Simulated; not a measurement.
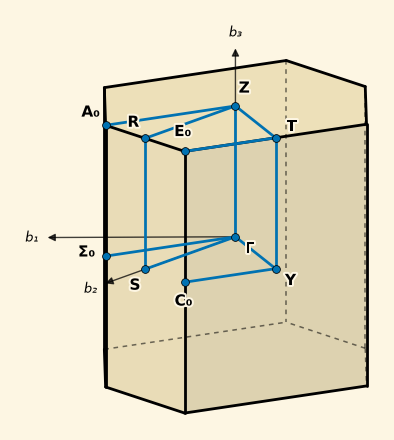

Crystal: CaSi, the geometry relaxed with DFT PBEsol, scalar-relativistic, plane waves, PAW. The figure shows the first Brillouin zone with its special points and a band path. Geometry calculated from the standardised cell; symmetry tolerance 0.002 Å.

Labels and path follow the convention of Hinuma et al. (2017), as computed by seekpath; the arrows show the directions of the reciprocal primitive vectors b₁, b₂, b₃.

### Which Bravais lattice has this zone?

A base-centred orthorhombic lattice (oC; extended symbol oC1). The zone is a hexagonal prism in its combinatorial type: 8 faces (6 with 4 edges, 2 with 6 edges), 18 edges, 12 vertices.

### In which order does the conventional band path visit the special points?

Γ–Y–C₀ | Σ₀–Γ–Z–A₀ | E₀–T–Y | Γ–S–R–Z–T

Timing: a run of the PBEsol cell relaxation behind this (4 atoms in its input) needed 96 s of wall time on one thread of Arm Neoverse V2, with a peak memory of 0.59 GiB. The host was shared with other jobs. The program was a development build.
